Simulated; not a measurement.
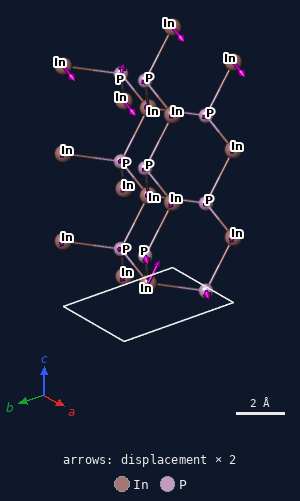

This is a relaxation of a slab of composition InP (cut from the F-43m phase). The starting structure is drawn; purple arrows show the displacements, magnified 2 times.

The picture is a ball-and-stick view of the cell of the calculation, outlined in the plane, without the vacuum, seen from a free direction.

Case: (1 1 0) slab, atoms relaxed. The slab is the (1 1 0) face of InP.

Theory: DFT LDA, scalar-relativistic, plane waves, PAW.

The input:
```yaml
crystal:
  lattice:
    - [4.1210459678, 0.0, 0.0]
    - [0.0, 5.8280390988, 0.0]
    - [0.0, 0.0, 25.3026149195]
  atoms:
    - { symbol: In, position: [0.5, 0.5, 0.2964120516] }
    - { symbol: P, position: [0.0, 0.25, 0.2964120516] }
    - { symbol: In, position: [0.0, 0.0, 0.377847231] }
    - { symbol: P, position: [0.5, 0.75, 0.377847231] }
    - { symbol: In, position: [0.5, 0.5, 0.4592824103] }
    - { symbol: P, position: [0.0, 0.25, 0.4592824103] }
    - { symbol: In, position: [0.0, 0.0, 0.5407175897] }
    - { symbol: P, position: [0.5, 0.75, 0.5407175897] }
    - { symbol: In, position: [0.5, 0.5, 0.622152769] }
    - { symbol: P, position: [0.0, 0.25, 0.622152769] }
    - { symbol: In, position: [0.0, 0.0, 0.7035879484] }
    - { symbol: P, position: [0.5, 0.75, 0.7035879484] }
basis:
  ecutwfc: 420
kpoints:
  mp_grid: { grid: [9, 6, 1] }
hamiltonian:
  xc: lda
scf:
  occupations: { method: gaussian, width: 0.05 }
output:
  forces: true
  eigenvalues: true
  write_density: true
  write_potential: true
  elf: true
  volumetric_format: npy
relax:
  adjacent_minimum: "off"
  f_tol: 0.02
  max_steps: 60
efield:
  axis: 3
  dipole_correction: true
  ramp_width: 0.04
```

Launched with:
```bash
dft run input.yaml --threads 4 --pin off --max-ram 8192MiB --backend cpu --events-out ev --progress --plain --runs-dir out
```

### Which element moves most?

Indium: up to 0.56 Å, against 0.24 Å for phosphorus.

### Describe the change and its energy.

After 5 geometry steps the energy has fallen by 1.218 eV per cell of the calculation. The largest force component goes from 1.1 to 0.0047 eV/Å. The largest moves relative to the structure's centre, 0.56 Å, are those of In1 and In11. In1 goes at 35° to the normal (+c side). Largest moves by element: In 0.56 Å, P 0.24 Å. The lattice vectors keep their values. Near-neighbour distances that change, for instance: In11–P12 2.524 → 2.490 Å, In3–P6 2.524 → 2.555 Å, In9–P12 2.524 → 2.536 Å, In5–P8 2.524 → 2.514 Å. Among the angles between lasting bonds that change: In1–P2–In3 109.5° → 90.4°, P2–In1–P4 109.5° → 123.4°, In1–P4–In5 109.5° → 95.8°. The run may lie on a higher electronic state than the lowest, so the end point isn't shown to be the ground-state structure.

The LDA relaxation behind this (12 atoms in its input) took 4.1 min on 4 threads of Arm Neoverse V1, with a peak memory of 1.4 GiB. The host was shared with other jobs. The program was a development build.
